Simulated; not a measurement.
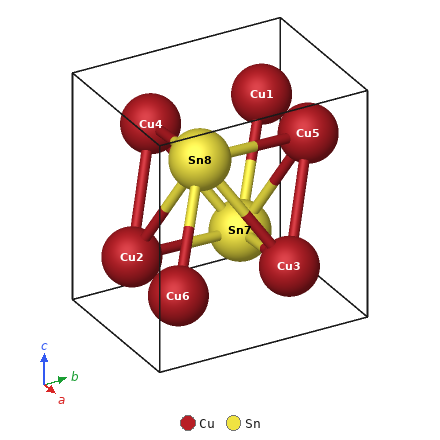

The system is Cu3Sn (P6_3/mmc, No. 194; 8 atoms in the cell); the picture shows the reference structure. The energy is mapped over volume and the cell's shape. The first coordinate is: volume per atom; the second: c/a of the conventional cell. Nothing is relaxed (fractional coordinates fixed). Grid: 7 × 7 points. Points are written as (first, second). Energies: meV/atom, counted from the lowest grid point. Computed with DFT PBE, scalar-relativistic, plane waves, PAW. Settings: cutoff 520 eV, k-mesh 9×9×10 in the order of the run's cell vectors, gaussian smearing 0.15 eV, no spin polarisation.

Its coordinates:

```xyz
8
Lattice="5.5914 0.0000 0.0000 -2.7957 4.8423 0.0000 0.0000 0.0000 4.3175" Properties=species:S:1:pos:R:3 pbc="T T T"
Cu   -1.4933    4.0903    3.2381
Cu    1.3024    0.7519    1.0794
Cu    2.7957    3.3384    1.0794
Cu    0.0000    1.5039    3.2381
Cu    1.4933    4.0903    3.2381
Cu    4.2890    0.7519    1.0794
Sn    0.0000    3.2282    1.0794
Sn    2.7957    1.6141    3.2381
```

The input of one point:

```yaml
crystal:
  lattice:
    - [5.5913684791, 0.0, 0.0]
    - [-2.7956842396, 4.8422671449, 0.0]
    - [0.0, 0.0, 4.3175287399]
  atoms:
    - { symbol: Cu, position: [0.1552867446, 0.8447132554, 0.75] }
    - { symbol: Cu, position: [0.3105734891, 0.1552867446, 0.25] }
    - { symbol: Cu, position: [0.8447132554, 0.6894265109, 0.25] }
    - { symbol: Cu, position: [0.1552867446, 0.3105734891, 0.75] }
    - { symbol: Cu, position: [0.6894265109, 0.8447132554, 0.75] }
    - { symbol: Cu, position: [0.8447132554, 0.1552867446, 0.25] }
    - { symbol: Sn, position: [0.3333333333, 0.6666666667, 0.25] }
    - { symbol: Sn, position: [0.6666666667, 0.3333333333, 0.75] }
basis:
  ecutwfc: 520.0
kpoints:
  mp_grid: { grid: [9, 9, 10] }
hamiltonian:
  xc: pbe
  pseudopotentials: { kind: paw, paw: { folder: soft_1 } }
scf:
  occupations: { method: gaussian, width: 0.15 }
output:
  forces: true
  stress: true
  eigenvalues: true
```

Range: volume per atom from 13.44 to 15.78 Å³; c/a of the conventional cell from 0.684 to 0.871.

Question: Predict the map.

Answer: The lowest grid point is at (14.61 Å³, 0.772). No other kind of well shows on this grid. The highest grid point, (13.44 Å³, 0.684), lies 91.7 meV/atom above the lowest. Round the minimum the two coordinates are weakly coupled (coupling 0.07 in units of the two stiffnesses).

```
c/a of the conventional cell ↓, volume per atom →  13.44  13.83  14.22  14.61  15.00  15.39  15.78
                                            0.871   86.8   60.8   45.1   38.2   38.7   45.6   57.8
                                            0.837   59.7   36.4   23.2   18.5   20.9   29.5   43.4
                                            0.804   42.9   20.8    8.7    4.9    8.4   17.9   32.6
                                            0.772   38.4   16.1    3.8    0.0    3.4   12.9   27.5
                                            0.742   46.2   22.6    9.1    4.3    6.7   15.4   29.2
                                            0.713   64.8   39.0   23.6   16.9   17.7   24.8   37.3
                                            0.684   91.7   63.1   45.2   36.2   34.9   40.1   50.8
```

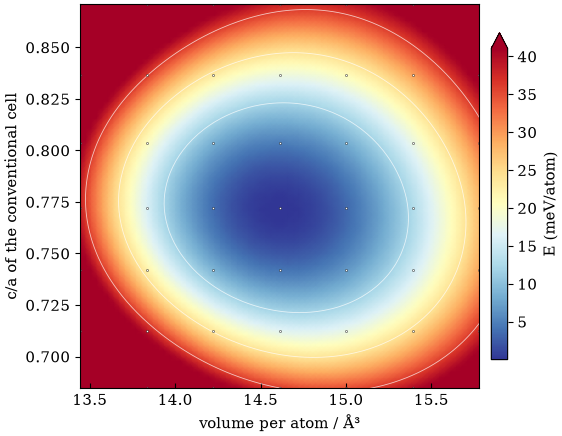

In the figure: a smooth colour map with a few white contour lines, dots at the grid points, one colour for all values above the top of the scale. Between grid points the surface is interpolated.

Each point was launched as `dft run input.yaml --threads 4 --pin off --max-ram 8192MiB --backend cpu --events-out ev --progress --plain --runs-dir out`. The whole map (49 points run) took 22 min on 4 threads of Intel(R) Xeon(R) Platinum 8259CL CPU @ 2.50GHz (Skylake/Cascade Lake) (shared host).
